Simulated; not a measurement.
# WO3 (P6/mmm): band structure with revPBE

Aim: the band structure of WO3 with revPBE.

Program: an electronic-structure code. These are calculated values, not measurements. Logs are shortened: lines on timing, memory, paths and dates and some standing lists are left out, and cuts for length are marked.

**1. Starting point**

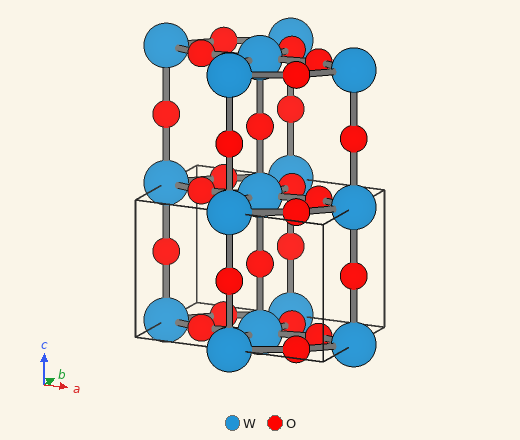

The structure, seen slightly off an axis (tungsten blue, oxygen red).

**2. Band structure, revPBE**

Contents of input.yaml:

```yaml
crystal:
  lattice:
    - [7.298, 0.0, 0.0]
    - [-3.649, 6.3202533968, 0.0]
    - [0.0, 0.0, 3.899]
  atoms:
    - { symbol: W, position: [0.0, 0.5, 0.0] }
    - { symbol: W, position: [0.5, 0.5, 0.0] }
    - { symbol: W, position: [0.5, 0.0, 0.0] }
    - { symbol: O, position: [0.424, 0.212, 0.0] }
    - { symbol: O, position: [0.212, 0.788, 0.0] }
    - { symbol: O, position: [0.788, 0.576, 0.0] }
    - { symbol: O, position: [0.576, 0.788, 0.0] }
    - { symbol: O, position: [0.788, 0.212, 0.0] }
    - { symbol: O, position: [0.212, 0.424, 0.0] }
    - { symbol: O, position: [0.0, 0.5, 0.5] }
    - { symbol: O, position: [0.5, 0.5, 0.5] }
    - { symbol: O, position: [0.5, 0.0, 0.5] }
hamiltonian:
  xc: revpbe
  pseudopotentials: { kind: paw }
kpoints:
  mp_grid: { grid: [4, 4, 7] }
  band_path:
    path:
      - [[0.0, 0.0, 0.0], [0.5, 0.0, 0.0], [0.3333333333, 0.3333333333, 0.0], [0.0, 0.0, 0.0], [0.0, 0.0, 0.5], [0.5, 0.0, 0.5], [0.3333333333, 0.3333333333, 0.5], [0.0, 0.0, 0.5]]
      - [[0.5, 0.0, 0.5], [0.5, 0.0, 0.0]]
      - [[0.3333333333, 0.3333333333, 0.0], [0.3333333333, 0.3333333333, 0.5]]
    npoints: 10
scf:
  occupations: { method: fermi_dirac, width: 0.05 }
  n_extra_bands: 30
output:
  forces: true
  stress: true
  eigenvalues: true
  fatbands: false
  write_density: true
  write_potential: true
  elf: true
  volumetric_format: npy
```

Potentials or basis: built-in PAW.

Launch:

```bash
dft run input.yaml --threads 4 --pin off --max-ram 11264MiB --backend cpu --events-out ev --progress --plain --runs-dir out
```

Standard output:

```text
Warning: RAYON_NUM_THREADS=4 ignored (pool sized by the plan → 4); use --threads N
scf.n_extra_bands = 30 over 48 filled bands (N_el = 96.0): the run solves 78 bands
Engine: dft, aarch64-unknown-linux-gnu
Pseudopotentials: kind: paw
Pseudopotential: W, paw, valence charge 14, recommended cutoff 420 eV (normal), W.paw
Pseudopotential: O, paw, valence charge 6, recommended cutoff 420 eV (normal), O.paw
Functional definition: revPBE
  parameter kappa = 1.245
  parameter beta = 0.06672455060314922
  exchange = pbe_x(kappa = kappa, mu = beta*pi^2/3)
  correlation = pbe_c(beta = beta)
Crystal: 12 atoms, lattice volume = 179.842 Å³
Basis set: ecut = 420 eV, 3493 PW (Γ), exchange–correlation on 100×100×54 points (8 copies of the dense FFT grid, shifted against one another)
Bands: 78, of which v1, the nominal top of the filled ones, is band 48 counted from 1 (47 counted from 0)
Symmetry: 24 space group operations
Space group: P6/mmm (ITA 191), of the structure as read, at distance tolerance 5.6e-5 Å
k-points: 16 of 112
Non-local potential: W, projectors of the file, l = 0: 3, l = 1: 2, l = 2: 2, l = 3: 1
Non-local potential: O, projectors of the file, l = 0: 2, l = 1: 2, l = 2: 1
PAW form: soft (Blöchl's): semilocal exchange-correlation on the pseudo side does not see the compensation charge
PAW frozen core: W, regenerated for the run's functional, and the local potential with it (the file was generated under x = pbe(κ = 0.804, μ = 0.2195149727645171), c = pbe(β = 0.06672455060314922))
PAW frozen core: O, regenerated for the run's functional, and the local potential with it (the file was generated under x = pbe(κ = 0.804, μ = 0.2195149727645171), c = pbe(β = 0.06672455060314922))
PAW one-centre angular grid: W, 590 points (default); XC on 64 Gauss nodes
PAW one-centre angular grid: O, 110 points (default); XC on 64 Gauss nodes
Initial density: superposition of atomic densities (neutral atoms: chi_scale 0, normalization atom), corrected by the library's trained network
Initial wavefunctions: pseudopotential atomic-orbital guess
Functional: x = revpbe(κ = 1.245, μ = 0.2195149727645171), c = pbe(β = 0.06672455060314922)
SCF iter   1: F=—  HF=-36303.237474 eV  |F-HF|=—  |Δ(HF+E_count)|=         —  Δρ=3.76e-3  dr2=1.19e-2  ethr=1.77e-3  ⟨swp⟩=6.0  Hψ=5452  notcnv=0  defer=106
preconditioner: auto → Resta (q_TF=auto, 2.457 Å⁻¹)  ε∞=3.1  [insulator: Δε(μ)=0.702 eV  Ē_g=16.215 eV  σ=0.050 eV  W_gap=1.00  n_scr=44 (ndim 8)  ℏωp=23.5 eV  f_vac=0.258  D(μ)=0.01/eV (n_scr^D=0)  ε∞_Penn≈3.1  vacuum switching on, ρ_ref=1.9e-2 e/Å³]
SCF iter   2: F=—  HF=-36303.239325 eV  |F-HF|=—  |Δ(HF+E_count)|=   1.85e-3  Δρ=2.10e-3  dr2=3.35e-3  ethr=1.24e-5  ⟨swp⟩=2.0  Hψ=1768  notcnv=0  defer=310
SCF iter   3: F=—  HF=-36303.239857 eV  |F-HF|=—  |Δ(HF+E_count)|=   5.32e-4  Δρ=1.09e-3  dr2=1.28e-3  ethr=3.49e-6  ⟨swp⟩=2.0  Hψ=1388  notcnv=0  defer=310
SCF iter   4: F=—  HF=-36303.239976 eV  |F-HF|=—  |Δ(HF+E_count)|=   1.19e-4  Δρ=1.58e-4  dr2=3.48e-5  ethr=1.34e-6  ⟨swp⟩=2.0  Hψ=1297  notcnv=0  defer=310
SCF iter   5: F=—  HF=-36303.238920 eV  |F-HF|=—  |Δ(HF+E_count)|=   1.06e-3  Δρ=1.45e-4  dr2=3.36e-5  ethr=3.62e-8  ⟨swp⟩=2.0  Hψ=1536  notcnv=0  defer=310
SCF iter   6: F=—  HF=-36303.238917 eV  |F-HF|=—  |Δ(HF+E_count)|=   3.26e-6  Δρ=2.39e-5  dr2=7.85e-7  ethr=3.50e-8  ⟨swp⟩=2.2  Hψ=1410  notcnv=0  defer=310
SCF iter   7: F=-36303.238918 eV  HF=-36303.238918 eV  |F-HF|=7.29e-8  |Δ(HF+E_count)|=   6.96e-7  Δρ=8.85e-6  dr2=6.97e-8  ethr=1.04e-10  ⟨swp⟩=16.4  Hψ=10364  notcnv=0
SCF 1 converged in 7 iterations: F = -36303.238918 eV  dr2 = 6.97e-8
NSCF: frozen V_eff on 93 k-points
WARN: The output density's exchange-correlation potential varies sharply where the density is thin. Do not read a vacuum level from v_tot or v_xc, or from such a field of the output density. On a cell that repeats whose density bears no net charge and no dipole along the vacuum's axis use v_es (v_loc + v_h of the components); under efield.dipole_correction with no amplitude use v_es + v_field, which holds any external_charges[].barrier, or the levels of the report's work_function block, which leave it out; under a non-zero efield.amplitude the vacuum is tilted and has no level; on a cell that repeats and bears such a dipole with no correction it is tilted too, and efield.dipole_correction with no amplitude gives each side of its ramp a level where efield: is served; in a cell that repeats whose density bears a net charge (total_charge, or a fill off its count) it is curved and has none; of a slab under crystal.periodic whose density bears no net charge use v_es, which has a level on each side, short of where the two are joined; of another it falls or rises all the way out and has none; of a slab beside external_charges read slab_vacuum_level instead, which it has where they leave it neutral. The grid or the basis barely resolves most such structure, and the values can differ between equally converged runs; as a rule a tighter scf.convergence.dr2_threshold does not remove it. Where the density itself ripples (under the LDA too) a higher basis.ecutwfc lessens it. The files hold the spikes' plane waves up to the density's cutoff. Files: v_tot_of_output_density and the like, and their columns of v_z.tsv (output.write_potential); v_xc_of_output_density and the like, and their columns of v_comp_z.tsv (output.write_potential_components). Measured: with its Gaussian average of σ = 0.25 Å subtracted twice, the exchange-correlation potential is over 0.1 eV at 848 of the grid points where the equally averaged density (valence and model cores) is under 1e-3 e/Å³, and 6.19 eV at the most among them, at an averaged density of 2.5e-4 e/Å³. The input density's (outcome.potential() and, of a run that writes arrays, v_tot and v_xc) is over 0.1 eV, so measured, at 836 points of its own thin density, 6.28 eV at the most. See output.write_potential in the manual, Limitations
SCF converged after 7 iterations
Free energy (F): -36303.238918 eV
Harris-Foulkes:  -36303.238918 eV  (|F-HF|=7.29e-8)
Internal energy: -36303.238805 eV  (E = F + TS)
E sigma→0 (E₀):  -36303.238861 eV
Entropy (-TS):   -0.000113 eV (-0.009 meV/atom)
Fermi energy:    5.438525 eV
--- Per-component energies (eV) ---
  E_band       = -1149.335538
  E_kinetic    = 2915.199545
  E_local      = -10050.758354  (includes V_loc(G=0)·N_el)
  E_nonlocal   = 415.158058
  E_hartree    = 3904.932410
  E_xc         = -1460.547562
  E_vxc        = -1553.445936  (∫ρ·V_xc dr)
  E_paw        = -27141.661775  (= ΣΔE_a)
  E_vpaw       = -685.376218  (= ΣTr[D̂ρ^β])
  E_aug_tail   = 0.021870  (compensation charges beyond the density's cutoff)
  E_ewald      = -4885.406227
  E_core_change = -0.176772  (= ΣΔE_core)
  E_smearing   = -0.000113  (= −TS)
  E_closure    = -0.000000  (closes the sum)
  Σ components = -36303.238918   (vs F -36303.238918, Δ=0.00e0)
--- Forces (eV/Å), atoms counted from 1 ---
  atom   1  W      0.00000000     0.00000000     0.00000000
  atom   2  W     -0.00000000    -0.00000000     0.00000000
  atom   3  W      0.00000000     0.00000000     0.00000000
  atom   4  O     -0.15421448    -0.08903577     0.00000000
  atom   5  O     -0.15421448     0.08903577     0.00000000
  atom   6  O      0.00000000     0.17807155     0.00000000
  atom   7  O      0.15421448     0.08903577     0.00000000
  atom   8  O      0.15421448    -0.08903577     0.00000000
  atom   9  O      0.00000000    -0.17807155     0.00000000
  atom  10  O      0.00000000     0.00000000     0.00000000
  atom  11  O      0.00000000     0.00000000     0.00000000
  atom  12  O      0.00000000    -0.00000000     0.00000000
  max |Σ_I F_I| component: 5.55e-17 eV/Å
--- Stress (GPa, compression-positive) ---
       11.663883       0.000000       0.000000
        0.000000      11.663883       0.000000
        0.000000       0.000000      -6.602664
  P = ⅓ Tr σ = 5.5750 GPa (55.750 kbar)
--- Band table (eV; the first three rows and the last of 16) ---
  k-point 0: bands = ["-69.7363", "-69.7347", "-69.7347", "-34.0815", "-34.0678", "-34.0678", "-33.9870", "-33.9448", "-33.9448", "-33.8785", "-33.8704", "-33.8704", "-13.5864", "-13.0825", "-13.0825", "-12.3572", "-12.3572", "-12.3406", "-11.5939", "-11.5135", "-11.5135", "-2.1078", "-1.9062", "-1.9062", "-0.7085", "1.1831", "1.3894", "1.3894", "1.8538", "2.1917", "2.2962", "2.3190", "2.3190", "2.5260", "2.5260", "2.6285", "2.6285", "3.4912", "3.4912", "3.6256", "3.7789", "3.7789", "3.8591", "3.8591", "4.0288", "4.1794", "4.2204", "4.2204", "5.7469", "5.8577", "5.8577", "7.5472", "7.5472", "9.2011", "9.3044", "9.3044", "9.4680", "10.9647", "10.9647", "11.0186", "11.9804", "13.1821", "13.1821", "15.2653", "16.1514", "16.1514", "16.3756", "17.4416", "17.5658", "17.5658", "19.4117", "19.5999", "20.2067", "21.2142", "21.5747", "21.9300", "21.9300", "22.0178"]
  k-point 1: bands = ["-69.7363", "-69.7347", "-69.7347", "-34.0810", "-34.0673", "-34.0673", "-33.9865", "-33.9444", "-33.9444", "-33.8887", "-33.8805", "-33.8805", "-13.5514", "-13.0642", "-13.0642", "-12.1737", "-12.1715", "-12.1715", "-11.5887", "-11.5087", "-11.5087", "-2.1061", "-1.9045", "-1.9045", "-0.6959", "0.6916", "0.9543", "0.9543", "1.3350", "1.8024", "1.8024", "2.1815", "2.3187", "2.3187", "2.4955", "2.5442", "2.5442", "3.3917", "3.5544", "3.5601", "3.5601", "3.6072", "3.6072", "3.8230", "3.8230", "3.9751", "3.9832", "3.9832", "6.5934", "6.6756", "6.6756", "7.5542", "7.5542", "9.3509", "9.4496", "9.4496", "9.7368", "11.7808", "11.7808", "11.7843", "12.3214", "13.5532", "13.5532", "15.2422", "16.2956", "16.2956", "16.4860", "17.4438", "17.7163", "17.7163", "18.2067", "19.1066", "21.2145", "21.5022", "21.6701", "21.6701", "21.6839", "21.9316"]
  k-point 2: bands = ["-69.7362", "-69.7346", "-69.7346", "-34.0798", "-34.0662", "-34.0662", "-33.9855", "-33.9433", "-33.9433", "-33.9114", "-33.9030", "-33.9030", "-13.4914", "-13.0377", "-13.0377", "-11.7350", "-11.6926", "-11.6926", "-11.5770", "-11.4978", "-11.4978", "-2.1022", "-1.9047", "-1.9047", "-0.6686", "-0.0963", "0.0188", "0.0853", "0.0853", "0.3122", "0.3122", "2.1312", "2.2651", "2.2651", "2.5556", "2.5556", "2.6280", "2.7906", "2.8390", "2.9024", "2.9024", "3.3960", "3.3960", "3.8091", "3.8091", "4.6017", "4.6659", "4.6659", "7.5660", "7.5660", "7.8751", "7.9368", "7.9368", "9.7981", "9.8812", "9.8812", "9.8954", "12.4227", "12.4227", "12.7359", "13.7029", "15.1153", "15.1484", "15.1484", "16.7064", "16.7064", "16.8144", "17.0027", "17.4485", "17.9933", "17.9933", "18.6143", "20.0889", "20.3043", "20.3043", "21.1703", "21.3787", "21.3787"]
  k-point 15: bands = ["-69.7356", "-69.7351", "-69.7345", "-34.0536", "-34.0535", "-34.0175", "-34.0174", "-33.9819", "-33.9567", "-33.9267", "-33.9238", "-33.9209", "-13.1204", "-12.8872", "-12.4034", "-12.3995", "-11.8040", "-11.7930", "-11.2858", "-11.2612", "-11.2366", "-1.4886", "-1.4454", "-1.2584", "-1.2107", "-1.0417", "-0.0905", "-0.0547", "0.0695", "0.1830", "0.2191", "0.5680", "0.5990", "0.8064", "1.3178", "1.5075", "1.8150", "1.9526", "2.1014", "3.5913", "3.6313", "3.8570", "3.9401", "4.1474", "4.5173", "4.5341", "4.9083", "4.9172", "7.7107", "8.7080", "8.9026", "8.9678", "9.3960", "9.4078", "9.4670", "10.0116", "10.0463", "13.1342", "13.6780", "14.3549", "15.0236", "15.2855", "15.7195", "16.1458", "16.1791", "16.3963", "16.5578", "16.5708", "17.0009", "17.6556", "17.8731", "19.1626", "19.2553", "19.9335", "20.1288", "20.1529", "21.0612", "21.3030"]
```

Run time: 15 s. Hardware: 4 threads of Arm Neoverse V1, shared host; peak memory 1 GiB.

What came out:

| Quantity | Value |
| --- | --- |
| Free energy | -36303.2389 eV |
| Pressure | 5.6 GPa |
| Largest force | 0.178 eV/Å |
| Band gap on the k mesh | 0.71 eV, indirect (least direct gap 1.53 eV) |
| Band gap along the path | 0.66 eV, indirect (least direct gap 1.53 eV) |

Forces in eV/Å, atoms in the order of the input:
```
W    0.000  0.000  0.000
W    0.000  0.000  0.000
W    0.000  0.000  0.000
O   -0.154 -0.089  0.000
O   -0.154  0.089  0.000
O    0.000  0.178  0.000
O    0.154  0.089  0.000
O    0.154 -0.089  0.000
O    0.000 -0.178  0.000
O    0.000  0.000  0.000
O    0.000  0.000  0.000
O    0.000  0.000  0.000
```

Levels at the corners of the path, in eV from the valence-band top:
```
point  band 45  band 46  band 47  band 48  band 49  band 50  band 51  band 52
    Γ    -1.06    -0.91    -0.87    -0.87     0.66     0.77     0.77     2.46
    M    -1.15    -0.89    -0.86    -0.81     0.73     2.61     2.68     2.69
    K    -1.27    -1.06    -1.06    -0.67     1.80     1.80     1.99     2.52
    Γ    -1.06    -0.91    -0.87    -0.87     0.66     0.77     0.77     2.46
    A    -1.27    -0.07     0.00     0.00     2.49     2.49     3.80     3.85
    L    -0.58    -0.53    -0.43    -0.02     2.73     3.60     3.83     4.21
    H    -0.82    -0.30    -0.21    -0.21     2.57     4.05     4.05     4.07
    A    -1.27    -0.07     0.00     0.00     2.49     2.49     3.80     3.85
    L    -0.58    -0.53    -0.43    -0.02     2.73     3.60     3.83     4.21
    M    -1.15    -0.89    -0.86    -0.81     0.73     2.61     2.68     2.69
    K    -1.27    -1.06    -1.06    -0.67     1.80     1.80     1.99     2.52
    H    -0.82    -0.30    -0.21    -0.21     2.57     4.05     4.05     4.07
```

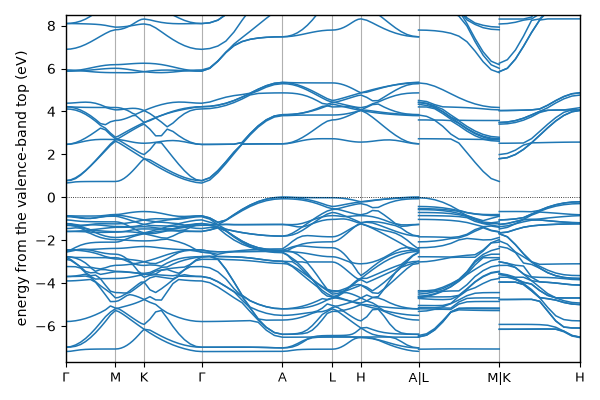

Bands along the path. Deeper bands lie below the picture.

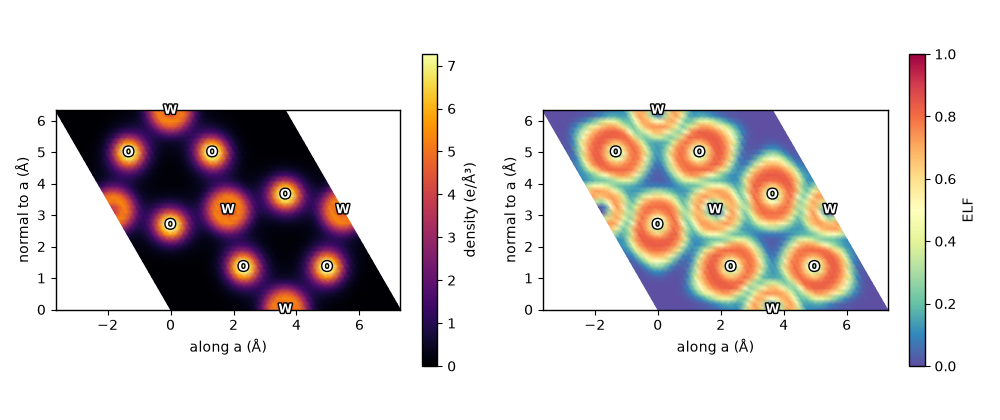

Density (left) and ELF (right) in the ab plane at z = 0.000 (fractional), which holds W and O. Only atoms in the plane are labelled. Both are smooth PAW fields of the valence electrons: close to the nuclei they are not physical.

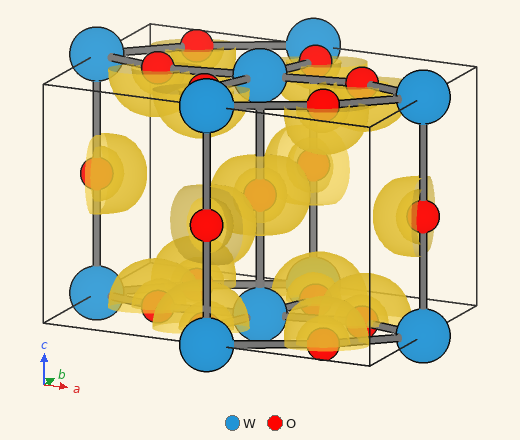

Surface of ELF = 0.77, just under the lower of the main maxima, in one cell; it is cut at the cell's faces.

ELF peaks at 0.84 beside O, off the lines to its neighbours, 0.6 Å from O; 0.83 in the shell around O, 0.6 Å from O.

Caveat: the pressure holds a Pulay correction of +0.5 GPa for the finite cutoff; spin-orbit coupling is left out, which moves the levels of the heavy elements; the PAW data sets come from PBE, with cores solved anew for the run's functional, which leaves a small shift of forces and pressure. As with any semilocal functional, this revPBE gap is likely too small.
